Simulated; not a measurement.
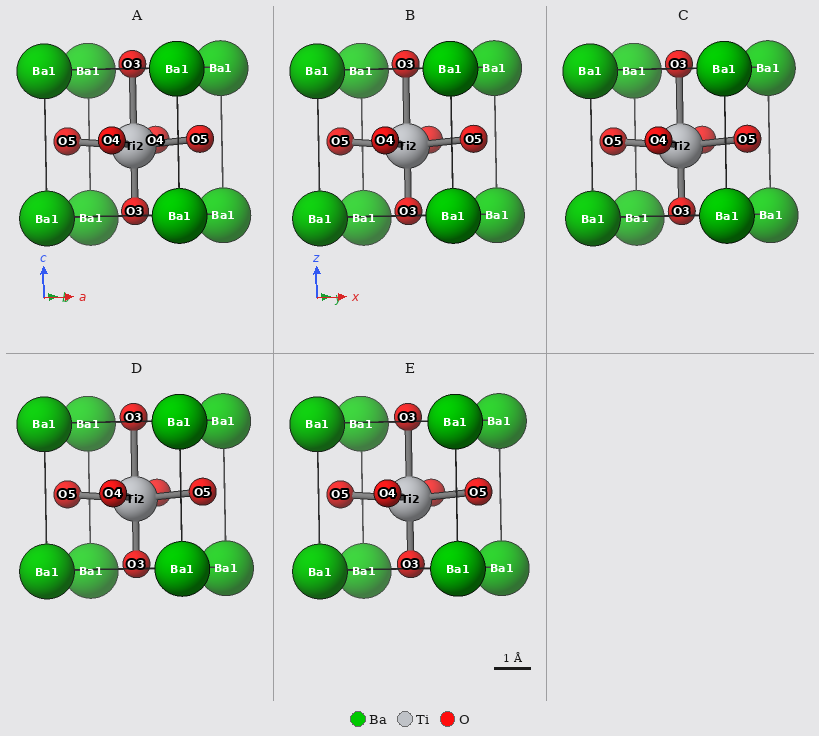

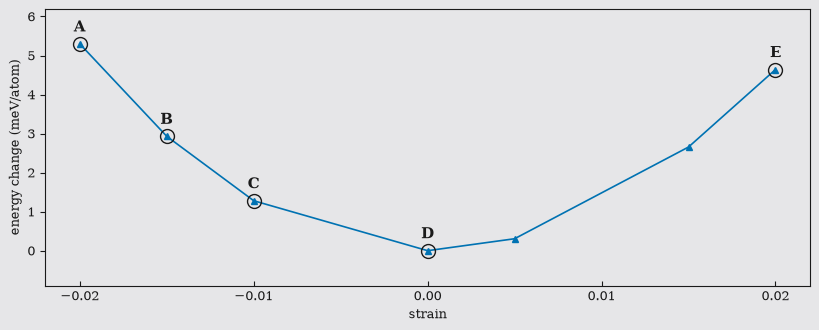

Energy scan for solid BaTiO$_{3}$ (P4mm), in which the cell is strained along x alone, with the atoms kept at their fractional coordinates. x, y and z are the Cartesian axes of the input. The lettered frames are marked on the plot. Style: ball-and-stick. Shown: the cell of the calculation, along the b axis, with a slight tilt.

These are results of DFT r2SCAN, scalar-relativistic, plane waves, PAW, not measurements. (plane-wave cutoff 500 eV; k-point mesh 8 × 8 × 8; occupations gaussian; smearing width 0.05 eV; no spin polarisation). Energies (free energies at the smearing named) are counted from the relaxed crystal.

Question: What does the scan show?

Answer: Of the computed points the lowest is at the strain 0.00, 0.00 meV/atom. At the ends of the scan the energy is 5.30 meV/atom (−0.02) and 4.64 meV/atom (0.02). The curvature at zero strain, (1/V) d²E/dε², is about 310 GPa; it is C₁₁ with clamped ions. The distortion takes the space group from P4mm to Pmm2. At the strain −0.02 the cell of the drawing goes a 3.972 → 3.893 Å.

Run times: 7 of the runs behind this (r2SCAN single point; inputs of 5 atoms) took 21 s to 1.8 min of wall time each (median 81 s), on 1 to 2 threads of Intel Xeon Platinum 8259CL (Skylake/Cascade Lake) or Intel Xeon at 2.5 GHz (Skylake/Cascade Lake). The hosts were shared, so the times are rough. The program was a development build.
